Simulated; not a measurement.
System: C, space group P6_3/mmc (No. 194).

Structure:
```yaml
crystal:
  lattice:
    - [-2.51802, 0.00000, 0.00000]
    - [-1.25901, -2.18067, 0.00000]
    - [0.00000, 0.00000, 16.60918]
  atoms:
    - { symbol: C, position: [0.00000, 0.00000, 0.67148] }
    - { symbol: C, position: [0.00000, 0.00000, 0.17148] }
    - { symbol: C, position: [0.00000, 0.00000, 0.92148] }
    - { symbol: C, position: [0.00000, 0.00000, 0.42148] }
    - { symbol: C, position: [0.00000, 0.00000, 0.82852] }
    - { symbol: C, position: [0.00000, 0.00000, 0.32852] }
    - { symbol: C, position: [0.00000, 0.00000, 0.07852] }
    - { symbol: C, position: [0.00000, 0.00000, 0.57852] }
    - { symbol: C, position: [0.33333, 0.33333, 0.70276] }
    - { symbol: C, position: [0.33333, 0.33333, 0.20276] }
    - { symbol: C, position: [0.66667, 0.66667, 0.95276] }
    - { symbol: C, position: [0.66667, 0.66667, 0.45276] }
    - { symbol: C, position: [0.33333, 0.33333, 0.79724] }
    - { symbol: C, position: [0.33333, 0.33333, 0.29724] }
    - { symbol: C, position: [0.66667, 0.66667, 0.04724] }
    - { symbol: C, position: [0.66667, 0.66667, 0.54724] }
```

Calculation: rigid opening of a crystal across a plane by lengthening cell vector c along the normal, one cut a cell, unrelaxed, by plane-wave density functional theory with PAW datasets, free energies less that of the undisturbed cell; scalar-relativistic. Level: PBE, no spin polarisation.

wave cutoff 420 eV; k mesh 10×10×2; occupations Gaussian; smearing width 0.05 eV; k shift (0, 0, 0) (mesh steps); start relaxed; height of the cut 0 (fraction of cell vector c).

What does the calculation give for the separation energy, traction and gap on the k mesh against opening? The opening takes the values −0.30, −0.15, 0.00, 0.25, 0.50, 0.75, 1.00, 1.50, 2.00, 3.00, 6.00 Å.

The energy levels off at about 14600 mJ/m², the work of separating the two rigid halves, or 7300 mJ/m² for each new face on average. The energy rises on both sides of the starting structure, which is therefore the lowest of these points. The separation energy is 5420.8 mJ/m² at opening −0.30 Å and 14592.6 mJ/m² at 6.00 Å; the lowest computed point is at opening 0.00 Å (0.0 mJ/m²). The traction goes from −474 GPa at opening −0.30 Å to 0 GPa at 6.00 Å, not monotonically, with a high of 102 GPa at 0.50 Å.

```tsv
opening (Å)	separation energy (mJ/m²)	traction (GPa)	gap on the k mesh (eV)
-0.30	5420.8	-474	3.637
-0.15	1003.3	-153	4.244
0.00	0.0	0	4.542
0.25	1396.3	90	4.468
0.50	3881.3	102	3.267
0.75	6322.7	91	2.159
1.00	8414.8	76	1.421
1.50	11408.9	46	0.580
2.00	13133.4	25	0.142
3.00	14419.9	4	0.000
6.00	14592.6	0	0.000
```

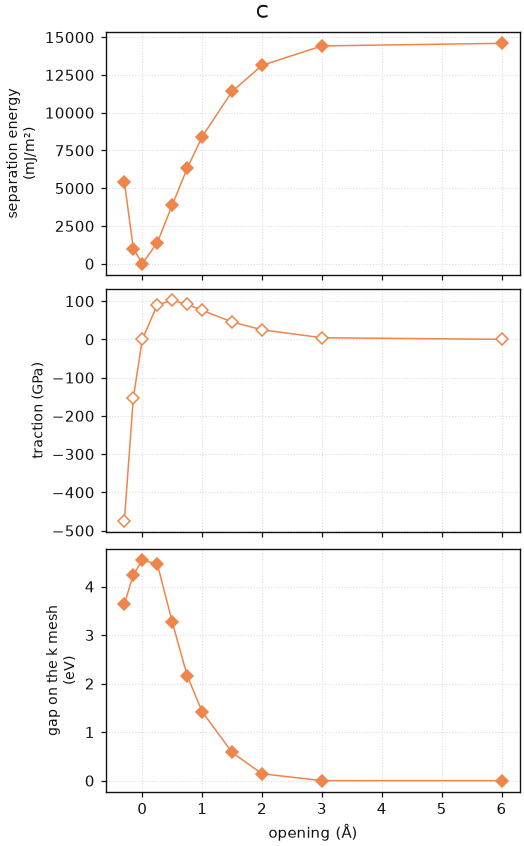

Limits of the calculation: gap closes along the scan on a mesh chosen for the insulator.

Run times: 11 of the runs behind this (PBE single point; inputs of 16 atoms) needed 3.5 to 11 s of wall time each (median 5.3 s), on 2 threads of Intel Xeon Platinum 8488C (Sapphire Rapids). Launch command: `dft run input.yaml --threads 2 --pin off --max-ram 5120MiB --backend cpu --events-out ev --progress --plain --runs-dir out`. The hosts were shared, so the times are rough. The program was a development build.
